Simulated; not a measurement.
A series of calculations on HfS

Part 1: Relaxation

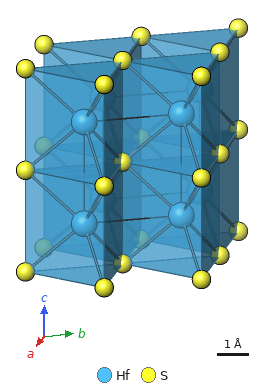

This is the input geometry for a relaxation of a crystal of HfS (set up in P-6m2). Style: polyhedral. Shown: the cell of the calculation, slightly off an axis.

Level of theory: DFT PBEsol, scalar-relativistic, plane waves, PAW.

The input:
```yaml
crystal:
  lattice:
    - [3.3851959966, 0.0, 0.0]
    - [-1.6925979983, 2.9316657298, 0.0]
    - [0.0, 0.0, 3.42923596]
  atoms:
    - { symbol: Hf, position: [0.0, 0.0, 0.0] }
    - { symbol: S, position: [0.66666667, 0.33333333, 0.5] }
basis:
  ecutwfc: 420
kpoints:
  mp_grid: { grid: [12, 12, 12] }
hamiltonian:
  xc: pbesol
scf:
  occupations: { method: gaussian, width: 0.1 }
output:
  forces: true
  stress: true
  eigenvalues: true
relax:
  adjacent_minimum: "off"
  f_tol: 0.005
  max_steps: 80
  cell: { stress_tol: 0.05 }
```

Run as
```bash
dft run input.yaml --threads 1 --pin off --max-ram 2560MiB --backend cpu --events-out ev --progress --plain --runs-dir out
```

### Predict the outcome.

The atoms keep their places relative to the cell (all moves are under 0.005 Å). The drawn cell changes as follows: a = b 3.385 → 3.358 Å (−0.8 %), c 3.429 → 3.407 Å (−0.6 %); the volume changes by −2.2 %. Among the contacts that change: Hf1–Hf1 3.385 → 3.358 Å, Hf1–Hf1 (another image) 3.429 → 3.407 Å, Hf1–S2 2.600 → 2.581 Å. The space group stays P-6m2 (No. 187). Over 3 accepted moves (4 points after the start) the energy falls by 4.2 meV per atom. All forces vanish by symmetry, so only the cell relaxes. Pressure: −3.49 GPa at the start and −0.01 GPa at the end. At 1 point the geometry stayed and the basis and grid were re-selected for the new cell (energy shift of 0.1 meV per atom at most each time).

Part 2: Relaxation

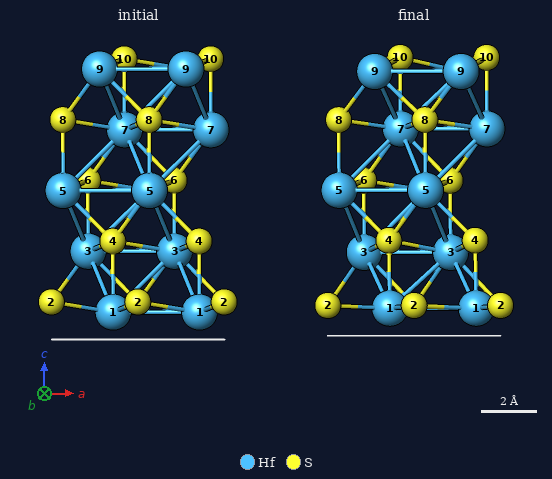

The structure of a slab of composition HfS (cut from the P-6m2 phase) before (left) and after (right) a relaxation, at one scale.

Style: ball-and-stick. Shown: the 2 × 2 repeat of the cell, outlined in the plane, without the vacuum, along the b axis.

Case: (1 0 1) slab, atoms relaxed. The slab is the (1 0 1) face of HfS.

Method: DFT PBEsol, scalar-relativistic, plane waves, PAW.

The input:
```yaml
crystal:
  lattice:
    - [3.3584261258, 0.0, 0.0]
    - [-1.6792130629, 4.4799876514, 0.0]
    - [0.0, 0.0, 24.2175086974]
  atoms:
    - { symbol: Hf, position: [0.7107410955, 0.421482191, 0.3096932923] }
    - { symbol: S, position: [0.9958646114, 0.9917292228, 0.3249178289] }
    - { symbol: Hf, position: [0.421482191, 0.842964382, 0.401040512] }
    - { symbol: S, position: [0.7066057069, 0.4132114138, 0.4162650486] }
    - { symbol: Hf, position: [0.1322232865, 0.264446573, 0.4923877317] }
    - { symbol: S, position: [0.4173468024, 0.8346936048, 0.5076122683] }
    - { symbol: Hf, position: [0.842964382, 0.685928764, 0.5837349514] }
    - { symbol: S, position: [0.1280878979, 0.2561757958, 0.598959488] }
    - { symbol: Hf, position: [0.5537054775, 0.107410955, 0.6750821711] }
    - { symbol: S, position: [0.8388289934, 0.6776579868, 0.6903067077] }
basis:
  ecutwfc: 420
kpoints:
  mp_grid: { grid: [11, 8, 1] }
hamiltonian:
  xc: pbesol
scf:
  occupations: { method: gaussian, width: 0.1 }
output:
  forces: true
  eigenvalues: true
  write_density: true
  write_potential: true
  elf: true
  volumetric_format: npy
relax:
  adjacent_minimum: "off"
  f_tol: 0.02
  max_steps: 60
efield:
  axis: 3
  dipole_correction: true
  ramp_width: 0.04
```

Launched with:
```bash
dft run input.yaml --threads 1 --pin off --max-ram 2560MiB --backend cpu --events-out ev --progress --plain --runs-dir out
```

> What changed between the two?

The atom that moves furthest relative to the layer's centre is Hf1 (0.16 Å at 27° to the normal (+c side)). By element the largest moves are Hf 0.16 Å, S 0.14 Å. The cell doesn't change. Among the contacts that change: Hf1–Hf3 3.358 → 3.210 Å, Hf7–Hf9 3.358 → 3.229 Å, Hf9–S10 2.581 → 2.688 Å, Hf1–S4 2.581 → 2.475 Å. Bond angles that change, for instance: Hf1–S2–Hf3 135.9° → 129.8°, Hf1–S2–Hf3 81.2° → 76.5°, Hf9–S10–Hf9 135.9° → 132.3°. After 5 geometry steps the energy has fallen by 0.199 eV per cell of the calculation. The largest force component goes from 0.92 to 0.0038 eV/Å. The run took 24 min on 1 thread of Intel(R) Xeon(R) Processor @ 2.70GHz, on a shared host, peak memory 1.3 GiB.

Part 3: A change

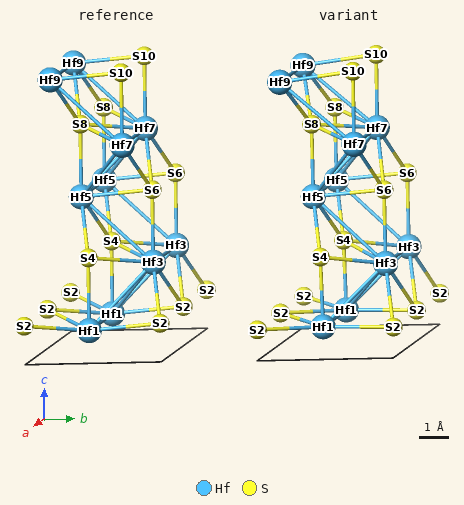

Left: a (1 0 1) slab of HfS as cut from the relaxed bulk. Right: the same structure after one change, at the same scale. The picture is a ball-and-stick view of the 2 × 1 repeat of the cell, outlined in the plane, without the vacuum, seen slightly off an axis.

Level of theory: DFT PBEsol, scalar-relativistic, plane waves, PAW. Settings: plane-wave cutoff 420 eV; occupations gaussian; smearing width 0.1 eV; no spin polarisation. The k-mesh is chosen for each cell (11×8×15, 11×8×1).

The atoms of the slab are relaxed at the bulk's in-plane cell.

What does the change do?

Answer. The surface energy (mean of the two faces) falls from 1.95 to 1.84 J/m². The top spacing, between the S and Hf planes, goes from 0.37 to 0.51 Å (+38.2 %), the bottom one (Hf to S) from 0.37 to 0.10 Å (−72.5 %). The cell doesn't change. The atom that moves furthest relative to the layer's centre is Hf1 (0.16 Å at 27° to the normal (+c side)). By element the largest moves are Hf 0.16 Å, S 0.14 Å. Some distances before and after: Hf–Hf 3.358 → 3.210 to 3.382 Å, Hf–S 2.581 → 2.475 to 2.688 Å, Hf–Hf 3.407 → 3.338 to 3.450 Å.
